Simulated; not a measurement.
# Zn₁₈O₁₇ (cell charge +2, with a compensating background) (cell with a defect): what the fields show

Input

```
crystal:
  lattice:
    - [0.0, 5.5953444182, -5.214075575]
    - [4.8457104091, -2.7976722091, -5.214075575]
    - [-4.8457104091, -2.7976722091, -5.214075575]
  atoms:
    - { symbol: Zn, position: [0.9292702371, 0.2605619926, 0.2606636742] }
    - { symbol: Zn, position: [0.2791048585, 0.9464379824, 0.2761234455] }
    - { symbol: Zn, position: [0.9436882717, 0.6121987425, 0.9459385445] }
    - { symbol: Zn, position: [0.6133696244, 0.6121318802, 0.2761606484] }
    - { symbol: Zn, position: [0.2791624203, 0.2767230925, 0.9458765116] }
    - { symbol: Zn, position: [0.943656899, 0.9463360205, 0.6115865352] }
    - { symbol: Zn, position: [0.6112746755, 0.9442723051, 0.94370217] }
    - { symbol: Zn, position: [0.2777010758, 0.6107420162, 0.6102805554] }
    - { symbol: Zn, position: [0.613358914, 0.2766208831, 0.6115776913] }
    - { symbol: Zn, position: [0.2200985548, 0.2219710342, 0.5527083417] }
    - { symbol: Zn, position: [0.5563398182, 0.8893829154, 0.5534915088] }
    - { symbol: Zn, position: [0.2202249179, 0.5531441093, 0.2215606833] }
    - { symbol: Zn, position: [0.8889921662, 0.553150276, 0.5526309932] }
    - { symbol: Zn, position: [0.5843260697, 0.2167988379, 0.2164895027] }
    - { symbol: Zn, position: [0.2209949981, 0.889416003, 0.8889825388] }
    - { symbol: Zn, position: [0.8869794723, 0.9186755532, 0.2148527868] }
    - { symbol: Zn, position: [0.556423661, 0.5540008654, 0.8888830208] }
    - { symbol: Zn, position: [0.8840082972, 0.2172142854, 0.9138591243] }
    - { symbol: O, position: [0.1472782486, 0.8200841001, 0.1523120586] }
    - { symbol: O, position: [0.8197758624, 0.4803547706, 0.819628932] }
    - { symbol: O, position: [0.4871649653, 0.4802306766, 0.1522431544] }
    - { symbol: O, position: [0.1473187579, 0.152742607, 0.8196671491] }
    - { symbol: O, position: [0.8196902316, 0.8200834526, 0.4798296696] }
    - { symbol: O, position: [0.4850570014, 0.8180701584, 0.8175771093] }
    - { symbol: O, position: [0.151770621, 0.484747998, 0.4843305019] }
    - { symbol: O, position: [0.4870498295, 0.15272696, 0.479805677] }
    - { symbol: O, position: [0.0909542489, 0.0985337075, 0.4234567316] }
    - { symbol: O, position: [0.4294706606, 0.7625158648, 0.4279143746] }
    - { symbol: O, position: [0.0909940544, 0.4239897432, 0.0980465665] }
    - { symbol: O, position: [0.7655182822, 0.4239529275, 0.42343816] }
    - { symbol: O, position: [0.4356349315, 0.0987016546, 0.098161259] }
    - { symbol: O, position: [0.0954528827, 0.7625623083, 0.7620455074] }
    - { symbol: O, position: [0.7656353117, 0.7686381746, 0.0982066301] }
    - { symbol: O, position: [0.4295555806, 0.4284460989, 0.7619829985] }
    - { symbol: O, position: [0.7656860079, 0.0986881062, 0.7680707626] }
  host:
    lattice:
      - [3.2304736061, 0.0, 0.0]
      - [-1.615236803, 2.7976722091, 0.0]
      - [0.0, 0.0, 5.214075575]
    atoms:
      - { symbol: Zn, position: [0.6666666667, 0.3333333333, 0.5006434753] }
      - { symbol: Zn, position: [0.3333333333, 0.6666666667, 0.0006434753] }
      - { symbol: O, position: [0.6666666667, 0.3333333333, 0.8796665247] }
      - { symbol: O, position: [0.3333333333, 0.6666666667, 0.3796665247] }
total_charge: 2
basis:
  ecutwfc: 420
  xc_grid: 2
kpoints:
  mp_grid: { grid: [2, 2, 2], shift: [0.5, 0.5, 0.5] }
hamiltonian:
  xc: pbesol
scf:
  occupations: { method: gaussian, width: 0.01 }
output:
  forces: true
  stress: false
  eigenvalues: true
  charged_corrections:
    defect_position: [0.81788894, 0.15122227, 0.15122227]
    epsilon: [[10.1176, 0.0, 0.0], [0.0, 10.1176, 0.0], [0.0, 0.0, 10.987]]
  write_density: true
  write_potential: true
  elf: true
  volumetric_format: npy
relax:
  adjacent_minimum: "off"
  f_tol: 0.025
  max_steps: 45
```

Command:

```sh
dft run input.yaml --threads 4 --pin off --max-ram 8192MiB --backend cpu --events-out ev --progress --plain --runs-dir out
```

The fields are those of the relaxed geometry.

The calculation used an electronic-structure code, DFT PBEsol, scalar-relativistic, plane waves, PAW.

Core electrons are frozen (PAW), and the valence fields are smoothed inside the atomic spheres.

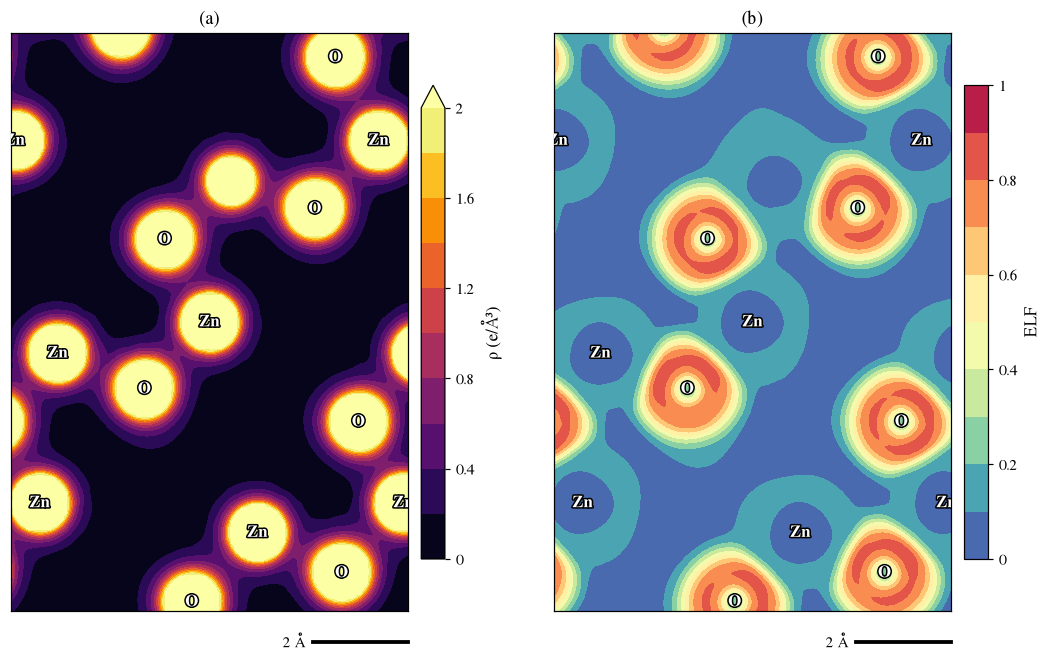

Figure 1. (a) valence electron density; (b) electron localisation function on the (11̄0) plane of the calculation cell.

> What does the map show?

The plane passes through Zn and O nuclei.
Atoms just off the plane (Zn, 0.3 Å away) can leave unmarked features too.
Zn–O (1.95 Å): the density is about 0.63 e/Å³ at the midpoint; the ELF peaks at about 0.85 in the valence shell of O, 0.6 Å from its nucleus, and is about 0.25 at the midpoint: no localised pair shows between them.
Zn–O (2.01 Å): ρ at the midpoint is about 0.56 e/Å³; the ELF peaks at about 0.85 in the valence shell of O, 0.6 Å from its nucleus, and is about 0.25 at the midpoint (no shared electron pair shows on this line).
The density dies away to nearly zero in the voids.

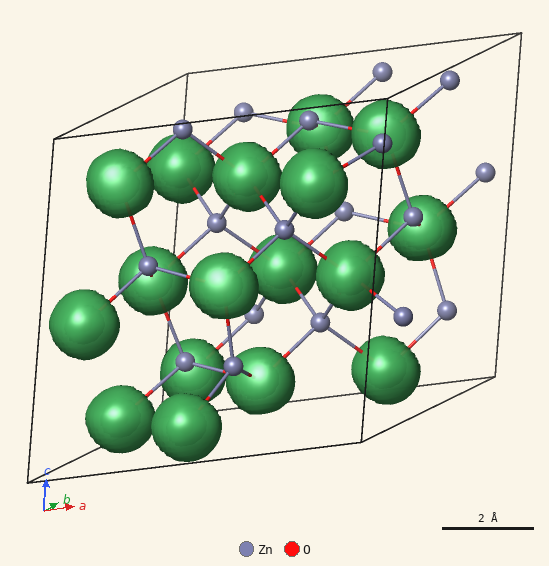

Figure 2. Isosurface of the ELF at 0.75 (green), seen slightly off an axis. Only the valence region is drawn (cores and ρ < 0.01 e/Å³ removed). Sticks mark near contacts.

> What do the ELF domains correspond to?

The surface consists of 17 regions wrapped around O (the valence shell of each), counted in one cell of 35 atoms. Regions shared between cells count once. Profiles from the grid: Zn–O (1.89 Å): the ELF peaks at about 0.85 in the valence shell of O, 0.6 Å from its nucleus, and is about 0.30 at the midpoint.

> Does the calculation make it a metal, or give it a gap?

It is gapped, with a Kohn–Sham gap of 1.7 eV on the k-point mesh, an upper bound to the gap of this method.

Time and hardware: the PBEsol relaxation behind this (35 atoms in its input) took 3.8 min on 4 threads of Arm Neoverse V1, with a peak memory of 1.8 GiB. The machine was shared, so the time is rough. The program was a development build.
